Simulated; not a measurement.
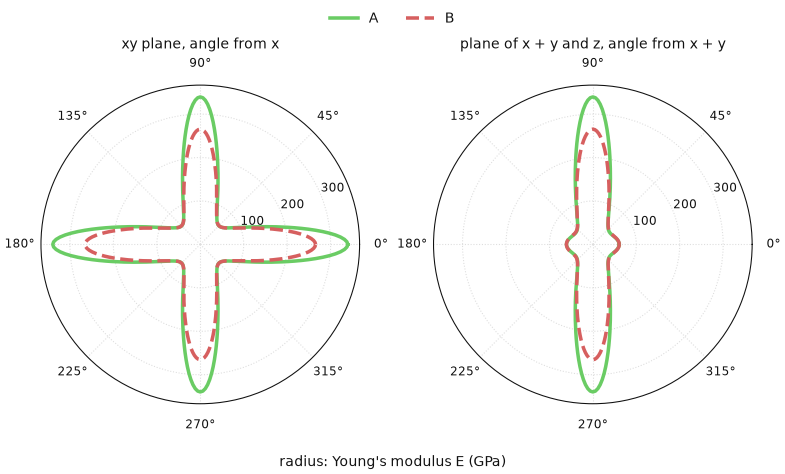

The figure compares two calculations of the directional Young's modulus. The first is for YSe, space group Fm-3m (No. 225).

Cell as given: a = 3.951 Å, b = 3.951 Å, c = 3.951 Å, α = 60.00°, β = 60.00°, γ = 60.00°; 2 atoms.

Computed with an electronic-structure code: elastic stress-strain coefficients at zero temperature from small strains of the given cell, Voigt order xx yy zz yz xz xy, Cartesian axes of the cell vectors; plane waves with PAW datasets, Γ-centred k mesh. Level: LDA, no spin polarisation.

| setting | value |
| --- | --- |
| wave cutoff | 420 eV |
| k mesh | 14×14×14 |
| occupations | Fermi–Dirac |
| smearing width | 0.15 eV |
| ions | relaxed |
| strain amplitude | 0.005 |

In the second, the cell is compressed by 5.7 % in volume, to 20.57 Å³/atom.

Q: Which of A and B is the second calculation, and what did the change do?

A: A. The bulk modulus rises from 105.4 to 134.1 GPa (+27 %), the shear modulus rises from 42.7 to 49.3 GPa (+15 %), the least Young's modulus over all directions falls from 48.4 to 47.5 GPa (−1.9 %) and the largest rises from 265.3 to 339.6 GPa (+28 %). The shift of the bulk modulus amounts to a pressure derivative K′ = −d ln K/d ln V of 4.10.

For both, limits of the calculation: metal sensitive to the k mesh; no spin polarisation, a magnetic state may lie lower.

Of two timed runs behind this (LDA elastic-constant; inputs of 2 atoms), the shorter needed 3.2 min of wall time and the longer 3.4 min, on one thread of Arm Neoverse N1. Launch command: `dft run input.yaml --threads 1 --pin off --max-ram 3072MiB --backend cpu --events-out ev --progress --plain --runs-dir out`. The hosts were shared, and the program was a development build.
